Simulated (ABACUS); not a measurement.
**Geometry relaxation, with input and output: MoS2 (part 1 of 3)**

System: MoS2 (6 atoms in the cell).
Method: Kohn-Sham DFT of a periodic cell, r2SCAN, SG15 ONCV 1.2 PBE (ABACUS 3.10.1).

The structure derives from an entry of the Crystallography Open Database. The run did not end well.

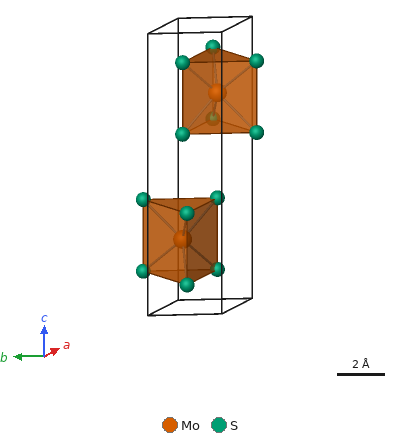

Fig. 1: The starting structure (polyhedral view of the cell of the calculation, seen at an oblique angle; polyhedra are completed across the faces of the cell). An atom can appear more than once, as a periodic image.

## Input file
```
INPUT_PARAMETERS
suffix              MoS2
calculation         cell-relax
basis_type          pw
pseudo_dir          ./
symmetry            1
dft_functional      MGGA_X_R2SCAN+MGGA_C_R2SCAN
ecutwfc             94
pseudo_rcut         7
nspin               1
nbands              32
ks_solver           dav
smearing_method     fd
smearing_sigma      0.00367493
scf_thr             1e-08
scf_nmax            100
mixing_type         broyden
mixing_beta         0.7
cal_force           1
cal_stress          1
mixing_tau          1
relax_nmax          60
force_thr_ev        0.005
relax_method        cg
out_stru            1
stress_thr          1
press1              500
press2              500
press3              500
kpar                4
```

## File STRU
```
ATOMIC_SPECIES
Mo 95.9500 Mo_ONCV_PBE-1.2.upf
S 32.0600 S_ONCV_PBE-1.2.upf

LATTICE_CONSTANT
5.9885420889

LATTICE_VECTORS
1.0000000000 0.0000000000 0.0000000000
-0.5000000000 0.8660254038 0.0000000000
0.0000000000 0.0000000000 3.8889239508

ATOMIC_POSITIONS
Cartesian

Mo
0.0
2
0.5000000000 0.2886751346 2.9166929631 1 1 1
-0.0000000001 0.5773502692 0.9722309877 1 1 1

S
0.0
4
0.5000000000 0.2886751346 1.4661243294 1 1 1
-0.0000000001 0.5773502692 3.4105863048 1 1 1
0.5000000000 0.2886751346 0.4783376459 1 1 1
-0.0000000001 0.5773502692 2.4227996213 1 1 1
```

## File KPT
```
K_POINTS
0
Gamma
6 6 2 0 0 0
```

Launched with:
```bash
OMP_NUM_THREADS=1 mpirun -np 4 abacus > log
```

## Output
```
ABACUS v3.10.1

               Atomic-orbital Based Ab-initio Computation at UStc

 ------------------------------------------------------------------------------------

 READING GENERAL INFORMATION
                           global_out_dir = OUT.MoS2/
                           global_in_card = INPUT
                               pseudo_dir = ./
                              orbital_dir =
                                    DSIZE = 4
                                    GSIZE = 1

 READING UNITCELL INFORMATION
                                    ntype = 2
                  lattice constant (Bohr) = 5.98854
              lattice constant (Angstrom) = 3.169

 READING ATOM TYPE 1
                               atom label = Mo
                      L=0, number of zeta = 1
                      L=1, number of zeta = 1
                      L=2, number of zeta = 1
             number of atom for this type = 2

 READING ATOM TYPE 2
                               atom label = S
                      L=0, number of zeta = 1
                      L=1, number of zeta = 1
                      L=2, number of zeta = 1
             number of atom for this type = 4

                        TOTAL ATOM NUMBER = 6
CARTESIAN COORDINATES ( UNIT =       5.988542088900 Bohr ).
    atom                   x                   y                   z     mag                  vx                  vy                  vz
tauc_Mo1            0.5000000000        0.2886751346        2.9166929631  0.0000        0.0000000000        0.0000000000        0.0000000000
tauc_Mo2           -0.0000000001        0.5773502692        0.9722309877  0.0000        0.0000000000        0.0000000000        0.0000000000
tauc_S1            0.5000000000        0.2886751346        1.4661243294  0.0000        0.0000000000        0.0000000000        0.0000000000
tauc_S2           -0.0000000001        0.5773502692        3.4105863048  0.0000        0.0000000000        0.0000000000        0.0000000000
tauc_S3            0.5000000000        0.2886751346        0.4783376459  0.0000        0.0000000000        0.0000000000        0.0000000000
tauc_S4           -0.0000000001        0.5773502692        2.4227996213  0.0000        0.0000000000        0.0000000000        0.0000000000

                          Volume (Bohr^3) = 723.308
                             Volume (A^3) = 107.183

 Lattice vectors: (Cartesian coordinate: in unit of a_0)
                   +1                  +0                  +0
                 -0.5           +0.866025                  +0
                   +0                  +0            +3.88892
 Reciprocal vectors: (Cartesian coordinate: in unit of 2 pi/a_0)
                   +1            +0.57735                  -0
                   -0             +1.1547                  -0
                   +0                  -0           +0.257141
 The esolver type has been set to : ksdft_pw

                PAO radial cut off (Bohr) = 7

 Read in pseudopotential file is Mo_ONCV_PBE-1.2.upf
                     pseudopotential type = NC
          exchange-correlation functional = PBE
                 nonlocal core correction = 0
                        valence electrons = 14
                                     lmax = 2
                           number of zeta = 0
                     number of projectors = 6
                           L of projector = 0
                           L of projector = 0
                           L of projector = 1
                           L of projector = 1
                           L of projector = 2
                           L of projector = 2
 XC functional updated to : MGGA_X_R2SCAN+MGGA_C_R2SCAN
          exchange-correlation functional = MGGA_X_R2SCAN+MGGA_C_R2SCAN
                PAO radial cut off (Bohr) = 7

 Read in pseudopotential file is S_ONCV_PBE-1.2.upf
                     pseudopotential type = NC
          exchange-correlation functional = PBE
                 nonlocal core correction = 0
                        valence electrons = 6
                                     lmax = 1
                           number of zeta = 0
                     number of projectors = 4
                           L of projector = 0
                           L of projector = 0
                           L of projector = 1
                           L of projector = 1
 XC functional updated to : MGGA_X_R2SCAN+MGGA_C_R2SCAN
          exchange-correlation functional = MGGA_X_R2SCAN+MGGA_C_R2SCAN
     initial pseudo atomic orbital number = 0

 SETUP THE ELECTRONS NUMBER
            electron number of element Mo = 14
      total electron number of element Mo = 28
             electron number of element S = 6
       total electron number of element S = 24
            AUTOSET number of electrons:  = 52
                           occupied bands = 26
                                   NBANDS = 32
                                   NLOCAL = 54

%%%%%%%%%%%%%%%%%%%%%%%%%%%%%%%%%%%%%%%%%%%%%%%%%%%%%%%%%%%%%%%%%%%%%%%%%%%%%%%%%%%%%%%%%%%%%%%%%%%%%%%%%%
 Warning: the number of valence electrons in pseudopotential > 6 for Mo: [Kr] 4d5 5s1
 Pseudopotentials with additional electrons can yield (more) accurate outcomes, but may be less efficient.
 If you're confident that your chosen pseudopotential is appropriate, you can safely ignore this warning.
%%%%%%%%%%%%%%%%%%%%%%%%%%%%%%%%%%%%%%%%%%%%%%%%%%%%%%%%%%%%%%%%%%%%%%%%%%%%%%%%%%%%%%%%%%%%%%%%%%%%%%%%%%

 SETUP THE PLANE WAVE BASIS
 energy cutoff for charge/potential (unit:Ry) = 376
            fft grid for charge/potential = [ 40, 40, 144 ]
                        fft grid division = [ 1, 1, 1 ]
        big fft grid for charge/potential = [ 40, 40, 144 ]
                                     nbxx = 230400
                                     nrxx = 230400

 SETUP PLANE WAVES FOR CHARGE/POTENTIAL
                    number of plane waves = 88997
                         number of sticks = 931

 PARALLEL PW FOR CHARGE/POTENTIAL
     PROC   COLUMNS(POT)             PW
        1            931          88997
 --------------- sum -------------------
        1            931          88997
                            number of |g| = 4208
                                  max |g| = 341.399
                                  min |g| = 0

----------- Double Check Mixing Parameters Begin ------------
mixing_type: broyden
mixing_beta: 0.7
mixing_gg0: 1
mixing_gg0_min: 0.1
mixing_ndim: 8
----------- Double Check Mixing Parameters End ------------

 LATTICE VECTORS: (CARTESIAN COORDINATE: IN UNIT OF A0)
                   +1                  +0                  +0
                 -0.5           +0.866025                  +0
                   +0                  +0            +3.88892
                       right hand lattice = 1
                                   NORM_A = 1
                                   NORM_B = 1
                                   NORM_C = 3.88892
                           ALPHA (DEGREE) = 90
                           BETA  (DEGREE) = 90
                           GAMMA (DEGREE) = 120

 The lattice vectors have been changed (STRU_SIMPLE.cif)

(for optimal symmetric configuration:)
                             BRAVAIS TYPE = 4
                     BRAVAIS LATTICE NAME = 04. Hexagonal cell
                                    ibrav = 4
                                    IBRAV = 4
                                  BRAVAIS = HEXAGONAL CELL
                       LATTICE CONSTANT A = 1
                                C/A RATIO = 3.88892
Original cell was already a primitive cell.
                        ROTATION MATRICES = 24
              PURE POINT GROUP OPERATIONS = 12
                   SPACE GROUP OPERATIONS = 24
                                       C2 = 3
                                       C3 = 2
                                       C4 = 0
                                       C6 = 0
                                       S1 = 3
                                       S3 = 0
                                       S4 = 0
                                       S6 = 2
                              POINT GROUP = D_3d
                                       C2 = 7
                                       C3 = 2
                                       C4 = 0
                                       C6 = 2
                                       S1 = 7
                                       S3 = 2
                                       S4 = 0
                                       S6 = 2
               POINT GROUP IN SPACE GROUP = D_6h

 SETUP K-POINTS
                                    nspin = 1
                   Input type of k points = Monkhorst-Pack(Gamma)
                                   nkstot = 72
                       right hand lattice = 1
(for reciprocal lattice: )
                             BRAVAIS TYPE = 4
                     BRAVAIS LATTICE NAME = 04. Hexagonal cell
                                    ibrav = 4
                       right hand lattice = 1
(for k-lattice: )
                             BRAVAIS TYPE = 4
                     BRAVAIS LATTICE NAME = 04. Hexagonal cell
                                    ibrav = 4
                       right hand lattice = 1
                        ROTATION MATRICES = 24
                               nkstot_ibz = 14
K-POINTS REDUCTION ACCORDING TO SYMMETRY
     IBZ    DIRECT_X    DIRECT_Y    DIRECT_Z  WEIGHT  ibz2bz
       1  0.00000000  0.00000000  0.00000000  0.0139       0
       2 -0.16666667  0.16666667  0.00000000  0.0833       1
       3 -0.33333333  0.33333333  0.00000000  0.0833       2
       4  0.50000000  0.50000000  0.00000000  0.0417       3
       5 -0.16666667  0.33333333  0.00000000  0.0833       7
       6  0.50000000  0.33333333  0.00000000  0.1667       8
       7  0.33333333  0.33333333  0.00000000  0.0278      14
       8  0.00000000  0.00000000  0.50000000  0.0139      36
       9 -0.16666667  0.16666667  0.50000000  0.0833      37
      10 -0.33333333  0.33333333  0.50000000  0.0833      38
      11  0.50000000  0.50000000  0.50000000  0.0417      39
      12 -0.16666667  0.33333333  0.50000000  0.0833      43
      13  0.50000000  0.33333333  0.50000000  0.1667      44
      14  0.33333333  0.33333333  0.50000000  0.0278      50

                               nkstot now = 14
[... K-POINTS DIRECT COORDINATES: 14 rows ...]

           k-point number in this process = 4
       minimum distributed K point number = 3
[... stars of the k points ...]

[... K-POINTS CARTESIAN COORDINATES: 4 rows ...]

[... K-POINTS DIRECT COORDINATES: 4 rows ...]

 SETUP PLANE WAVES FOR WAVE FUNCTIONS
     energy cutoff for wavefunc (unit:Ry) = 94
              fft grid for wave functions = [ 40, 40, 144 ]
                    number of plane waves = 15097
                         number of sticks = 283

 PARALLEL PW FOR WAVE FUNCTIONS
     PROC   COLUMNS(POT)             PW
        1            283          15097
 --------------- sum -------------------
        1            283          15097

 SETUP NONLOCAL PSEUDOPOTENTIALS IN PLANE WAVE BASIS
 Mo non-local projectors:
 projector 1 L=0
 projector 2 L=0
 projector 3 L=1
 projector 4 L=1
 projector 5 L=2
 projector 6 L=2
 S non-local projectors:
 projector 1 L=0
 projector 2 L=0
 projector 3 L=1
 projector 4 L=1
      TOTAL NUMBER OF NONLOCAL PROJECTORS = 68

 Init Non-Local PseudoPotential table :
 Init Non-Local-Pseudopotential done.

                                     npwx = 11136

 -------------------------------------------
 STEP OF RELAXATION : 1
 -------------------------------------------
                                 init_chg = atomic

 PW ALGORITHM --------------- ION=   1  ELEC=   1--------------------------------

 Notice: Threshold on eigenvalues was too large.
 hsover_error=0.52 > DRHO=0.323491
 Origin diag ethr = 0.01
 New diag ethr = 0.000622097

 Density error is 0.268368335782
                          Error Threshold = 0.000622097244787
----------------------------------------------------------
     Energy           Rydberg                 eV
----------------------------------------------------------
 E_KohnSham     -356.4361827365      -4849.5630585851
 E_Harris       -360.5687061892      -4905.7889246615
 E_Fermi        0.8426479246         11.4648131827
----------------------------------------------------------

 PW ALGORITHM --------------- ION=   1  ELEC=   2--------------------------------

 Density error is 0.566051227399
                          Error Threshold = 0.000516092953427
----------------------------------------------------------
     Energy           Rydberg                 eV
----------------------------------------------------------
 E_KohnSham     -356.4465646066      -4849.7043111749
 E_Harris       -344.3013889826      -4684.4607194773
 E_Fermi        0.7850376886         10.6809857094
----------------------------------------------------------

 PW ALGORITHM --------------- ION=   1  ELEC=   3--------------------------------

 Density error is 0.0510522725833
                          Error Threshold = 0.000516092953427
----------------------------------------------------------
     Energy           Rydberg                 eV
----------------------------------------------------------
 E_KohnSham     -356.5726679701      -4851.4200354552
 E_Harris       -359.8534891046      -4896.0578970040
 E_Fermi        0.8386361750         11.4102305288
----------------------------------------------------------

 PW ALGORITHM --------------- ION=   1  ELEC=   4--------------------------------

 Density error is 0.00117721069264
                          Error Threshold = 9.81774472756e-05
----------------------------------------------------------
     Energy           Rydberg                 eV
----------------------------------------------------------
 E_KohnSham     -356.5802630438      -4851.5233717341
 E_Harris       -356.9537267903      -4856.6046066835
 E_Fermi        0.8315351260         11.3136158007
```

The r2SCAN cell relaxation behind this (6 atoms in its input) was stopped at its time limit on 4 MPI ranks of AMD EPYC 7R43 (Zen 3).
